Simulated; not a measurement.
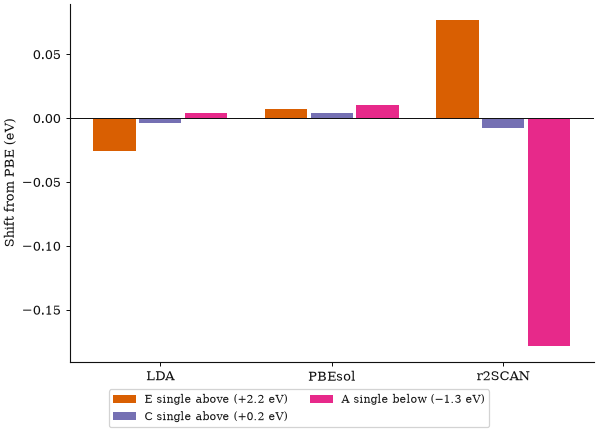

Levels near the Fermi level of Bi, space group P2/m, 2 atoms in the cell (a = 3.24 Å, b = 3.22 Å, c = 6.44 Å, α = 90.00°, β = 90.72°, γ = 90.00°), a metal, by four methods on one cell, as shifts from PBE. Each level is counted from the Fermi level of its run and named by k point, degeneracy (spin aside) and side; the legend gives its PBE energy. In reduced coordinates of the cell that was run, E is (−0.5, 0.5, 0.5), C is (−0.5, 0, 0.5) and A is (−0.5, 0.5, 0).

Q: Which method departs most from PBE, and how?

A: r2SCAN: it moves E single above by +0.08 eV, C single above by −0.01 eV and A single below by −0.18 eV. At these levels the other methods stay within 0.03 eV of PBE.

| method | E single above (eV) | C single above (eV) | A single below (eV) |
| --- | --- | --- | --- |
| LDA | 2.13 | 0.18 | −1.25 |
| PBE | 2.16 | 0.19 | −1.25 |
| PBEsol | 2.17 | 0.19 | −1.24 |
| r2SCAN | 2.24 | 0.18 | −1.43 |

Settings. LDA: all-electron LAPW, 8×8×4 k mesh, Fermi-Dirac smearing of 0.05 eV. PBE: all-electron LAPW, 8×8×4 k mesh, Fermi-Dirac smearing of 0.05 eV. PBEsol: all-electron LAPW, 8×8×4 k mesh, Fermi-Dirac smearing of 0.05 eV. r2SCAN: all-electron LAPW, 8×8×4 k mesh, Fermi-Dirac smearing of 0.05 eV. No run carries moments or holds spin-orbit coupling.

Spin-orbit coupling is left out, which matters for Bi. This isn't the form of Bi at room conditions, which is rhombohedral. The Fermi levels are those of this mesh and smearing.

Wall times with 2 atoms in the input: PBE band structure, 26 s; LDA band structure, 40 s; PBEsol band structure, 43 s; r2SCAN band structure, 49 s. They ran on one thread of Arm Neoverse V1 or Intel Xeon Platinum 8488C (Sapphire Rapids). Launch command: `dft run input.yaml --threads 1 --pin off --max-ram 3072MiB --backend cpu --events-out ev --progress --plain --runs-dir out`. The times give a sense of scale, and aren't a controlled comparison. The hosts were shared with other jobs. The program was a development build.
